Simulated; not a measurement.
Consider Al$_{8}$H.

The calculation's input:

```
crystal:
  lattice:
    - [5.6803073504, -1.0e-10, 0.0]
    - [-2.8401536752, 4.9192904668, 0.0]
    - [0.0, 0.0, 4.7543579465]
  atoms:
    - { symbol: Al, position: [0.3333333333, 0.1666666667, 0.75] }
    - { symbol: Al, position: [0.3333333333, 0.6666666667, 0.75] }
    - { symbol: Al, position: [0.8333333333, 0.1666666667, 0.75] }
    - { symbol: Al, position: [0.8333333333, 0.6666666667, 0.75] }
    - { symbol: Al, position: [0.1666666667, 0.3333333333, 0.25] }
    - { symbol: Al, position: [0.1666666667, 0.8333333333, 0.25] }
    - { symbol: Al, position: [0.6666666667, 0.3333333333, 0.25] }
    - { symbol: Al, position: [0.6666666667, 0.8333333333, 0.25] }
    - { symbol: H, position: [0.1666666667, 0.3333333333, 0.6111111111] }
basis:
  ecutwfc: 420
kpoints:
  mp_grid: { grid: [6, 6, 6] }
hamiltonian:
  xc: pbe
scf:
  occupations: { method: gaussian, width: 0.1 }
output:
  forces: true
  stress: true
  eigenvalues: true
  write_density: true
  write_potential: true
  elf: true
  volumetric_format: npy
relax:
  adjacent_minimum: "off"
  f_tol: 0.025
  max_steps: 70
  cell: { stress_tol: 0.12 }
```

Command:

```sh
dft run input.yaml --threads 2 --pin off --max-ram 5120MiB --backend cpu --events-out ev --progress --plain --runs-dir out
```

Below, planes, directions and counts refer to the conventional cell (a = 5.80 Å, b = 5.80 Å, c = 4.72 Å, α = 90.00°, β = 90.00°, γ = 120.00°).

The fields are those of the relaxed geometry.

Space group P3m1; a cell that goes back to a database of computed crystals (as listed there, or changed since), not necessarily the ambient phase; computed without spin polarisation.

Theory: DFT PBE, scalar-relativistic, plane waves, PAW.

What can the converged valence pseudo-density and electron localisation function tell about the bonding?

Al–H (1.93 Å): the density is about 0.25 e/Å³ at the midpoint; the ELF climbs to about 1 towards the hydrogen.

Does the calculation give a band gap?

It is metallic or semimetallic at this level of theory: no gap opens.

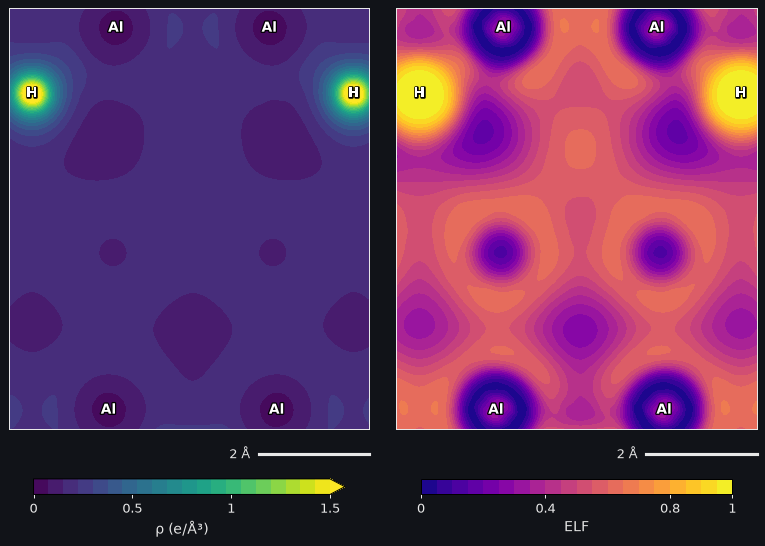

Computed valence pseudo-density and electron localisation function on the (101̄) plane of the conventional cell, in this order. Atoms just off the plane (Al, 0.6 Å away) can leave unmarked features too.

In a PAW calculation such maps are meaningful between the atoms, not at the nuclei.

The PBE cell relaxation behind this (9 atoms in its input) took 27 s of wall time on 2 threads of Intel Xeon Platinum 8375C (Ice Lake), with a peak memory of 0.49 GiB. The host was shared, so the time is rough. The program was a development build.
